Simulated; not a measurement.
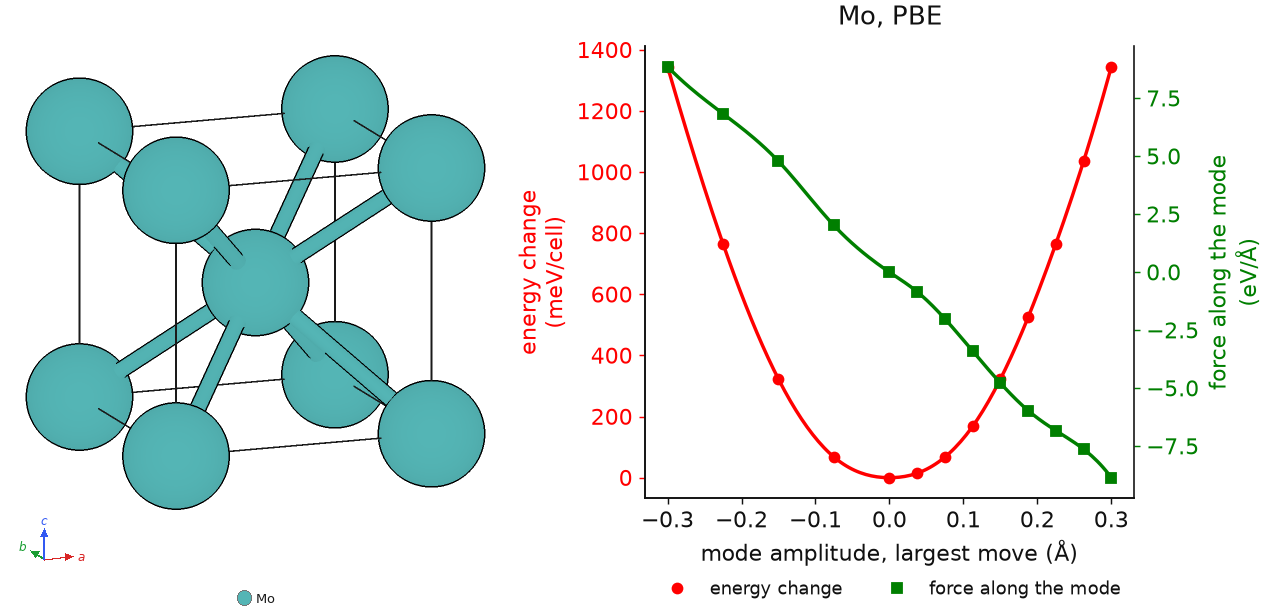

The figure shows the energy change and force along the mode against mode amplitude for Mo, space group Im-3m (No. 229). The cell is drawn beside the plot.

Starting cell:
```yaml
crystal:
  lattice:
    - [0.00000, -3.14200, 0.00000]
    - [-3.14200, 0.00000, 0.00000]
    - [0.00000, 0.00000, -3.14200]
  atoms:
    - { symbol: Mo, position: [0.50000, 0.50000, 0.50000] }
    - { symbol: Mo, position: [0.00000, 0.00000, 0.00000] }
```

Displacement pattern for amplitude 1 (x, y, z for each atom, in the order of the cell):
| atom | x | y | z |
| --- | --- | --- | --- |
| Mo1 | 0.00 | 0.00 | 1.00 |
| Mo2 | 0.00 | 0.00 | −1.00 |

How it was computed, with an electronic-structure code: a normal mode of the cell frozen into a crystal at growing amplitude, by plane-wave density functional theory with PAW datasets, free energies less that of the undisturbed cell; scalar-relativistic. Level: PBE, no spin polarisation.

```csv
setting,value
wave cutoff,420 eV
k mesh,16×16×16
occupations,Gaussian
smearing width,0.15 eV
k shift,"(0, 0, 0) (mesh steps)"
start,as given
```

The points at mode amplitude −0.225, −0.075, 0.15 and 0.3 follow from computed ones by symmetry.

Q: Does the undistorted structure sit at the bottom of the curve?

A: Yes: the energy rises on both sides of the starting structure, which is therefore a minimum along this path.

Q: What does the force along the mode do across the range?

A: It falls from 8.9 eV/Å at mode amplitude −0.3000 Å to −8.9 eV/Å at 0.3000 Å, and changes sign near 0.000 Å.

Q: What does the calculation give for the phonon wavenumber?

A: 160 cm⁻¹.

Caveats: reference crystal is not relaxed.

Cost: 9 of the runs behind this (PBE single point; inputs of 2 atoms) needed 4.3 to 14 s of wall time each (median 9.2 s), on 2 threads of Intel Xeon Platinum 8259CL (Skylake/Cascade Lake). Launch command: `dft run input.yaml --threads 2 --pin off --max-ram 5120MiB --backend cpu --events-out ev --progress --plain --runs-dir out`. The hosts were shared, so the times are rough. The program was a development build.
